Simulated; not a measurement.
**Field-gradient calculation, with input and output: CaAl₂Si₂H₄O₁₀ (part 2 of 2)**

CaAl₂Si₂H₄O₁₀ (Cmcm, 38 atoms in the cell); DFT, r2SCAN, plane-wave PAW, default files, scalar-relativistic, no spin polarisation; cutoff 500 eV, 5×5×2 k-mesh, Fermi–Dirac smearing of 0.02 eV. The structure derives from a Materials Project entry. It belongs to a series of runs on one base structure; here: functional r2SCAN.

## Output, continued
```
--- Band table (eV; the first three rows and the last of 18) ---
  k-point 0: bands = ["-34.6368", "-34.6368", "-15.7949", "-15.5748", "-15.5083", "-15.3683", "-15.2312", "-15.0266", "-14.9302", "-14.9289", "-14.7882", "-14.7681", "-14.5605", "-14.5269", "-14.4820", "-14.2916", "-14.0522", "-13.9545", "-13.7550", "-13.6712", "-13.2908", "-13.2463", "-12.9883", "-12.9592", "-12.9412", "-12.9213", "-12.8093", "-12.7932", "-3.6581", "-3.2107", "-3.0465", "-2.6991", "-2.6655", "-2.4059", "-2.1359", "-1.6389", "-1.4383", "-1.3650", "-1.1684", "-0.9193", "-0.6091", "-0.3746", "-0.1828", "-0.0422", "0.0079", "0.4860", "0.5536", "0.8142", "0.8168", "0.9734", "1.0793", "1.2239", "1.3458", "1.5918", "1.6319", "1.9918", "2.0190", "2.0505", "2.1379", "2.2493", "2.3363", "2.3711", "2.5668", "2.5861", "2.6900", "2.8156", "2.8960", "2.9299", "3.0774", "3.2291", "3.2358", "3.3985", "3.4790", "3.5265", "3.5334", "3.5364", "3.6580", "3.8611", "3.9217", "3.9557", "4.0209", "4.0857", "4.1617", "4.2695", "4.2976", "4.4297", "4.5953", "4.6243", "10.4597", "11.6844", "12.1102", "12.2566", "12.3836", "12.5822", "12.6917", "12.7902", "12.8060", "13.6650", "13.7282", "13.8860", "13.9916", "14.0098", "14.1390", "14.2279", "14.2522", "14.9769", "15.0175", "15.0214", "15.0277", "15.0450", "15.1614", "15.2999", "15.3291", "15.8163", "16.0816", "16.1168", "16.3114", "16.3928", "16.4050", "16.5638", "16.6865", "16.7057", "16.7642", "16.9408", "17.3962", "17.4124"]
  k-point 1: bands = ["-34.6368", "-34.6368", "-15.7253", "-15.7253", "-15.3933", "-15.3933", "-15.1363", "-15.1363", "-14.9295", "-14.9295", "-14.7868", "-14.7868", "-14.5517", "-14.5517", "-14.3755", "-14.3755", "-13.9951", "-13.9951", "-13.7127", "-13.7127", "-13.2719", "-13.2719", "-12.9519", "-12.9519", "-12.9507", "-12.9507", "-12.8008", "-12.8008", "-3.4861", "-3.4861", "-2.8583", "-2.8583", "-2.5497", "-2.5497", "-1.8705", "-1.8705", "-1.2787", "-1.2787", "-1.1817", "-1.1817", "-0.3024", "-0.3024", "-0.2628", "-0.2628", "0.1650", "0.1650", "0.7871", "0.7871", "0.9971", "0.9971", "1.0742", "1.0742", "1.3029", "1.3029", "1.8667", "1.8667", "2.0703", "2.0703", "2.2069", "2.2069", "2.3446", "2.3446", "2.6448", "2.6448", "2.6840", "2.6840", "2.9241", "2.9241", "3.2238", "3.2238", "3.3850", "3.3850", "3.4189", "3.4189", "3.5997", "3.5997", "3.6837", "3.6837", "3.9584", "3.9584", "3.9845", "3.9845", "4.2478", "4.2478", "4.3534", "4.3534", "4.6135", "4.6135", "10.9056", "10.9056", "12.2962", "12.2962", "12.4475", "12.4475", "12.7964", "12.7964", "13.3206", "13.3206", "13.8576", "13.8576", "14.0211", "14.0211", "14.1072", "14.1072", "14.2971", "14.2971", "15.0151", "15.0151", "15.1758", "15.1758", "15.3806", "15.3806", "15.6643", "15.6643", "16.0088", "16.0088", "16.4474", "16.4474", "16.4965", "16.4965", "16.5709", "16.5709", "16.8547", "16.8547", "17.4515", "17.4515"]
  k-point 2: bands = ["-34.6368", "-34.6367", "-15.7546", "-15.5455", "-15.4802", "-15.3565", "-15.2254", "-14.9944", "-14.9358", "-14.8977", "-14.7919", "-14.7706", "-14.6038", "-14.5552", "-14.4922", "-14.2769", "-14.1090", "-13.9534", "-13.7834", "-13.6633", "-13.3553", "-13.2774", "-13.0730", "-12.9940", "-12.8786", "-12.8577", "-12.8409", "-12.8033", "-3.5552", "-3.1522", "-2.9248", "-2.7078", "-2.6689", "-2.3591", "-2.1618", "-1.6565", "-1.3362", "-1.1127", "-0.8976", "-0.8205", "-0.5197", "-0.1895", "-0.0287", "-0.0212", "0.1051", "0.4095", "0.5634", "0.8188", "0.8557", "0.9844", "1.0088", "1.0582", "1.3284", "1.5476", "1.6418", "1.8281", "1.8365", "1.9059", "2.1553", "2.2514", "2.2581", "2.4210", "2.4856", "2.5003", "2.5482", "2.6663", "2.8010", "2.8261", "3.0915", "3.1198", "3.2132", "3.3239", "3.4298", "3.4327", "3.4721", "3.5830", "3.6977", "3.7642", "3.8107", "3.8854", "3.9495", "3.9803", "4.1868", "4.2136", "4.3567", "4.3842", "4.4525", "4.4736", "10.9646", "11.9039", "12.3655", "12.4219", "12.4811", "12.6345", "12.6654", "12.6825", "12.8590", "13.6704", "13.8302", "13.8665", "13.8986", "14.0169", "14.2530", "14.3400", "14.5764", "14.7330", "14.8816", "15.1200", "15.2952", "15.3236", "15.4165", "15.5030", "15.6237", "15.8013", "15.9267", "16.1198", "16.2309", "16.2607", "16.3690", "16.4913", "16.5476", "16.9235", "17.0241", "17.3174", "17.4488", "17.5924"]
  k-point 17: bands = ["-34.6366", "-34.6366", "-15.6744", "-15.6744", "-15.1320", "-15.1320", "-15.0798", "-15.0798", "-14.9339", "-14.9339", "-14.8455", "-14.8455", "-14.6763", "-14.6763", "-14.3706", "-14.3706", "-14.1322", "-14.1322", "-13.6081", "-13.6081", "-13.3992", "-13.3992", "-13.1614", "-13.1614", "-12.9780", "-12.9780", "-12.8020", "-12.8020", "-3.0858", "-3.0858", "-2.7643", "-2.7643", "-2.2770", "-2.2770", "-1.9196", "-1.9196", "-0.8340", "-0.8340", "-0.6631", "-0.6631", "-0.1553", "-0.1553", "0.2207", "0.2207", "0.3976", "0.3976", "0.4769", "0.4769", "0.8534", "0.8534", "0.9922", "0.9922", "1.2897", "1.2897", "1.5317", "1.5317", "1.5799", "1.5799", "2.1191", "2.1191", "2.2188", "2.2188", "2.4813", "2.4813", "2.4826", "2.4826", "2.9021", "2.9021", "2.9577", "2.9577", "3.1517", "3.1517", "3.2632", "3.2632", "3.5437", "3.5437", "3.6252", "3.6252", "3.9039", "3.9039", "3.9114", "3.9114", "4.0528", "4.0528", "4.1388", "4.1388", "4.3086", "4.3086", "12.0365", "12.0365", "12.3386", "12.3386", "12.5882", "12.5882", "12.8904", "12.8904", "13.3706", "13.3706", "13.8261", "13.8261", "14.1495", "14.1495", "14.5275", "14.5275", "14.7217", "14.7217", "14.8289", "14.8289", "14.9323", "14.9323", "15.3297", "15.3297", "15.6050", "15.6050", "15.7256", "15.7256", "16.3456", "16.3456", "16.7665", "16.7665", "16.9929", "16.9929", "17.1692", "17.1692", "17.3104", "17.3104"]
--- Löwdin populations: 38 sites ---
  site symbol       q [e]
     0     Ca      8.2222
     1     Ca      8.2222
     2     Al      1.7002
     3     Al      1.7002
     4     Al      1.7002
     5     Al      1.7002
     6     Si      2.2776
     7     Si      2.2776
     8     Si      2.2776
     9     Si      2.2776
    10      H      0.6124
    11      H      0.6124
    12      H      0.6124
    13      H      0.6124
    14      H      0.6103
    15      H      0.6103
    16      H      0.6103
    17      H      0.6103
    18      O      6.8529
    19      O      6.8529
    20      O      6.9138
    21      O      6.9138
    22      O      6.9138
    23      O      6.9138
    24      O      6.9138
    25      O      6.9138
    26      O      6.9138
    27      O      6.9138
    28      O      6.8382
    29      O      6.8382
    30      O      6.8382
    31      O      6.8382
    32      O      6.7488
    33      O      6.7488
    34      O      6.7488
    35      O      6.7488
    36      O      6.7535
    37      O      6.7535
  spilling = 0.010696 (of n_electrons = 176.000000)
```

## File populations.tsv
```
# site	symbol	l	j	q
# orbitals = lowdin
# n_electrons = 176.000000
# spilling = 0.010696
0	Ca	0_3S	-	1.984921
0	Ca	0_4S	-	0.249830
0	Ca	1_3P	-	5.987485
1	Ca	0_3S	-	1.984921
1	Ca	0_4S	-	0.249830
1	Ca	1_3P	-	5.987485
2	Al	0_3S	-	0.493184
2	Al	1_3P	-	1.206989
3	Al	0_3S	-	0.493184
3	Al	1_3P	-	1.206989
4	Al	0_3S	-	0.493184
4	Al	1_3P	-	1.206989
5	Al	0_3S	-	0.493184
5	Al	1_3P	-	1.206989
6	Si	0_3S	-	0.704908
6	Si	1_3P	-	1.572710
7	Si	0_3S	-	0.704908
7	Si	1_3P	-	1.572710
8	Si	0_3S	-	0.704908
8	Si	1_3P	-	1.572710
9	Si	0_3S	-	0.704908
9	Si	1_3P	-	1.572710
10	H	0_1S	-	0.612376
11	H	0_1S	-	0.612376
12	H	0_1S	-	0.612376
13	H	0_1S	-	0.612376
14	H	0_1S	-	0.610306
15	H	0_1S	-	0.610306
16	H	0_1S	-	0.610306
17	H	0_1S	-	0.610306
18	O	0_2S	-	1.632650
18	O	1_2P	-	5.220249
19	O	0_2S	-	1.632650
19	O	1_2P	-	5.220249
20	O	0_2S	-	1.676113
20	O	1_2P	-	5.237698
21	O	0_2S	-	1.676113
21	O	1_2P	-	5.237698
22	O	0_2S	-	1.676113
22	O	1_2P	-	5.237698
23	O	0_2S	-	1.676113
23	O	1_2P	-	5.237698
24	O	0_2S	-	1.676113
24	O	1_2P	-	5.237698
25	O	0_2S	-	1.676113
25	O	1_2P	-	5.237698
26	O	0_2S	-	1.676113
26	O	1_2P	-	5.237698
27	O	0_2S	-	1.676113
27	O	1_2P	-	5.237698
28	O	0_2S	-	1.636370
28	O	1_2P	-	5.201781
29	O	0_2S	-	1.636370
29	O	1_2P	-	5.201781
30	O	0_2S	-	1.636370
30	O	1_2P	-	5.201781
31	O	0_2S	-	1.636370
31	O	1_2P	-	5.201781
32	O	0_2S	-	1.603525
32	O	1_2P	-	5.145302
33	O	0_2S	-	1.603525
33	O	1_2P	-	5.145302
34	O	0_2S	-	1.603525
34	O	1_2P	-	5.145302
35	O	0_2S	-	1.603525
35	O	1_2P	-	5.145302
36	O	0_2S	-	1.625260
36	O	1_2P	-	5.128236
37	O	0_2S	-	1.625260
37	O	1_2P	-	5.128236
```

## File rho_z.tsv
```
# z_ang	rho[e/angstrom^3]
# format = dft-planar-average/11
# lattice	2.949670000	-4.450627000	0.000000000
# lattice	2.949670000	4.450627000	0.000000000
# lattice	0.000000000	0.000000000	13.266029000
# sites	38
# site	20	2.949670000	-1.461381178	3.316507250
# site	20	2.949670000	1.461381178	9.949521750
# site	13	1.474835000	-2.225313500	6.633014500
# site	13	1.474835000	2.225313500	6.633014500
# site	13	1.474835000	-2.225313500	0.000000000
# site	13	1.474835000	2.225313500	0.000000000
# site	14	2.949670000	4.290075082	4.873819660
# site	14	2.949670000	-4.290075082	8.392209340
# site	14	2.949670000	4.290075082	1.759194840
# site	14	2.949670000	-4.290075082	11.506834160
# site	1	2.949670000	1.447112468	4.140128660
# site	1	2.949670000	-1.447112468	9.125900340
# site	1	2.949670000	1.447112468	2.492885840
# site	1	2.949670000	-1.447112468	10.773143160
# site	1	2.949670000	0.311267951	5.791775803
# site	1	2.949670000	-0.311267951	7.474253197
# site	1	2.949670000	0.311267951	0.841238697
# site	1	2.949670000	-0.311267951	12.424790303
# site	8	2.949670000	-4.015239963	3.316507250
# site	8	2.949670000	4.015239963	9.949521750
# site	8	1.351594838	-1.054562716	5.104396510
# site	8	1.351594838	1.054562716	8.161632490
# site	8	1.351594838	-1.054562716	1.528617990
# site	8	1.351594838	1.054562716	11.737411010
# site	8	4.547745162	1.054562716	8.161632490
# site	8	4.547745162	-1.054562716	5.104396510
# site	8	4.547745162	1.054562716	11.737411010
# site	8	4.547745162	-1.054562716	1.528617990
# site	8	2.949670000	-3.209026685	5.767538768
# site	8	2.949670000	3.209026685	7.498490232
# site	8	2.949670000	-3.209026685	0.865475732
# site	8	2.949670000	3.209026685	12.400553268
# site	8	2.949670000	1.276653454	5.942265636
# site	8	2.949670000	-1.276653454	7.323763364
# site	8	2.949670000	1.276653454	0.690748864
# site	8	2.949670000	-1.276653454	12.575280136
# site	8	2.949670000	0.907740982	3.316507250
# site	8	2.949670000	-0.907740982	9.949521750
0.000000	2.320714e-1
0.132660	2.545947e-1
0.265321	3.221817e-1
0.397981	4.265751e-1
0.530641	5.432761e-1
0.663301	6.427827e-1
0.795962	7.054353e-1
0.928622	7.266045e-1
1.061282	7.247283e-1
1.193943	7.235105e-1
1.326603	7.251304e-1
1.459263	7.121964e-1
1.591923	6.650414e-1
1.724584	5.747130e-1
1.857244	4.528020e-1
1.989904	3.316021e-1
2.122565	2.432203e-1
2.255225	1.982451e-1
2.387885	1.913519e-1
2.520546	2.187763e-1
2.653206	2.818286e-1
2.785866	3.876979e-1
2.918526	5.331388e-1
3.051187	6.894436e-1
3.183847	8.120475e-1
3.316507	8.589520e-1
3.449168	8.120475e-1
3.581828	6.894436e-1
3.714488	5.331388e-1
3.847148	3.876979e-1
3.979809	2.818286e-1
4.112469	2.187763e-1
4.245129	1.913519e-1
4.377790	1.982451e-1
4.510450	2.432203e-1
4.643110	3.316021e-1
4.775770	4.528020e-1
4.908431	5.747130e-1
5.041091	6.650414e-1
5.173751	7.121964e-1
5.306412	7.251304e-1
5.439072	7.235105e-1
5.571732	7.247283e-1
5.704392	7.266045e-1
5.837053	7.054353e-1
5.969713	6.427827e-1
6.102373	5.432761e-1
6.235034	4.265751e-1
6.367694	3.221817e-1
6.500354	2.545947e-1
6.633014	2.320714e-1
6.765675	2.545947e-1
6.898335	3.221817e-1
7.030995	4.265751e-1
7.163656	5.432761e-1
7.296316	6.427827e-1
7.428976	7.054353e-1
7.561637	7.266045e-1
7.694297	7.247283e-1
7.826957	7.235105e-1
7.959617	7.251304e-1
8.092278	7.121964e-1
8.224938	6.650414e-1
8.357598	5.747130e-1
8.490259	4.528020e-1
8.622919	3.316021e-1
8.755579	2.432203e-1
8.888239	1.982451e-1
9.020900	1.913519e-1
9.153560	2.187763e-1
9.286220	2.818286e-1
9.418881	3.876979e-1
9.551541	5.331388e-1
9.684201	6.894436e-1
9.816861	8.120475e-1
9.949522	8.589520e-1
10.082182	8.120475e-1
10.214842	6.894436e-1
10.347503	5.331388e-1
10.480163	3.876979e-1
10.612823	2.818286e-1
10.745483	2.187763e-1
10.878144	1.913519e-1
11.010804	1.982451e-1
11.143464	2.432203e-1
11.276125	3.316021e-1
11.408785	4.528020e-1
11.541445	5.747130e-1
11.674106	6.650414e-1
11.806766	7.121964e-1
11.939426	7.251304e-1
12.072086	7.235105e-1
12.204747	7.247283e-1
12.337407	7.266045e-1
12.470067	7.054353e-1
12.602728	6.427827e-1
12.735388	5.432761e-1
12.868048	4.265751e-1
13.000708	3.221817e-1
13.133369	2.545947e-1
```

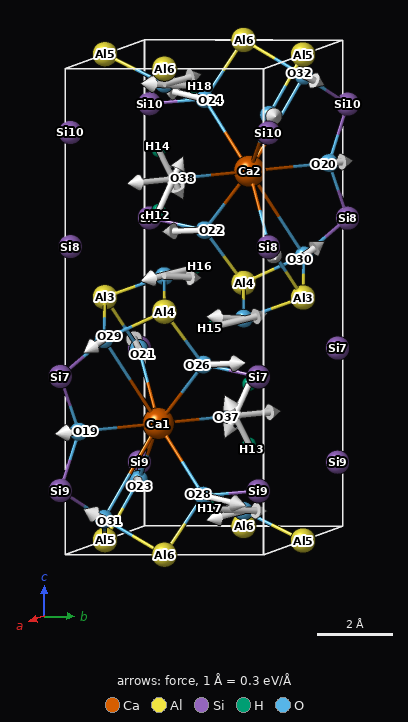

**Figure 1.** Forces on the atoms as white arrows (ball-and-stick view of the cell of the calculation, seen slightly off an axis; atoms are numbered from 1 in the order of the input); the smallest are left out. The largest act on H15, H16, H17, H18 (0.53 eV/Å); H11, H12, H13, H14 (0.49 eV/Å); O37, O38 (0.48 eV/Å); O21, O22, O23, O24, O25, O26 and 2 more (0.42 eV/Å), among others. The geometry is not a stationary point of this energy.

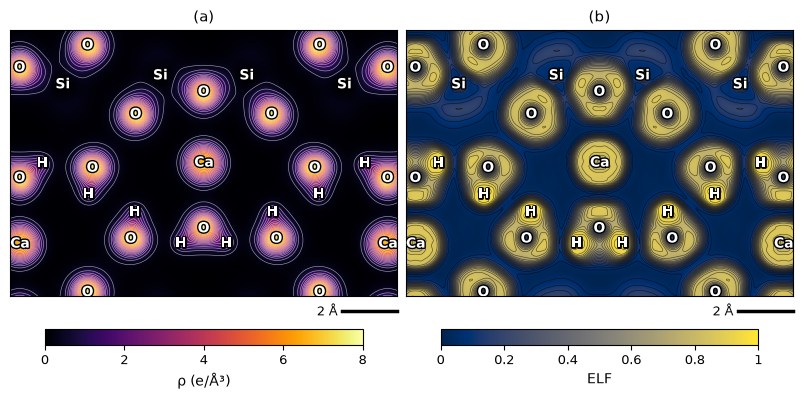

**Figure 2.** (a) valence electron density; (b) electron localisation function on the (110) plane of the calculation cell. The plane passes through Ca, Si, H and O nuclei. O–H (0.98 Å): ρ at the midpoint is about 3.8 e/Å³; the ELF climbs to about 1 towards the hydrogen, as it does in any bond to H (a covalent bond by its length). Away from the nuclei the density in this plane falls to 0.02 e/Å³ at its lowest. The strong features right at Ca lie inside the PAW spheres (semicore, d or f shells) and say nothing about bonding. In a PAW calculation such maps are meaningful between the atoms, not at the nuclei.

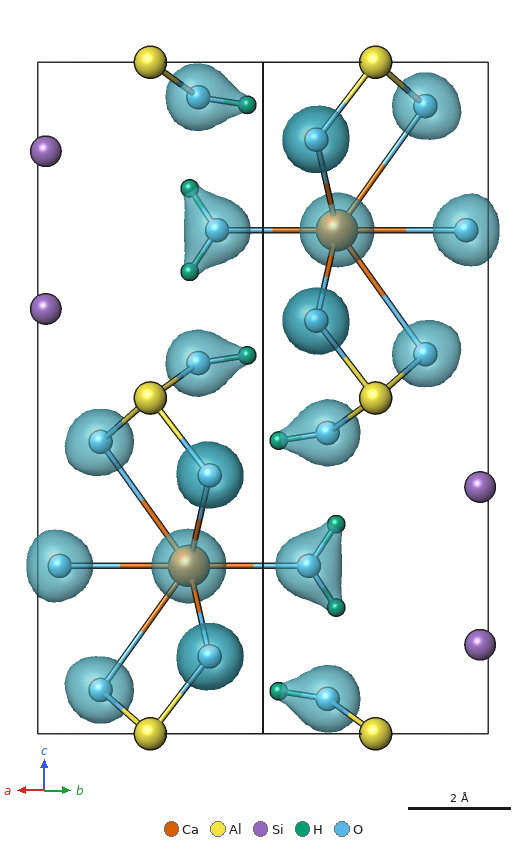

**Figure 3.** Isosurface of the valence pseudo-density at 1.5 e/Å³ (cyan), seen along [110]. Sticks mark near contacts. The outline is the calculation cell. At this value the density breaks into separate islands; it holds about 55 % of the electrons treated as valence (semicore included). It is pinched off along the Si–O (1.64 Å), Al–O (1.88 Å) and Ca–O (2.37 Å) contacts. On the grid the lowest density along these lines, outside the cores, is 2.1 e/Å³ (O–H, 0.98 Å), 1.1 e/Å³ (Si–O, 1.64 Å), 0.48 e/Å³ (Al–O, 1.88 Å) and 0.24 e/Å³ (Ca–O, 2.37 Å).

Cost: the run behind this (38 atoms in its input) needed 1.7 min (wall time) on one thread of Intel Xeon 6975P-C (Granite Rapids). The command was `dft run input.yaml --threads 1 --pin off --max-ram 2560MiB --backend cpu --events-out ev --progress --plain --runs-dir out`. The host was shared with other jobs. The program was a development build.
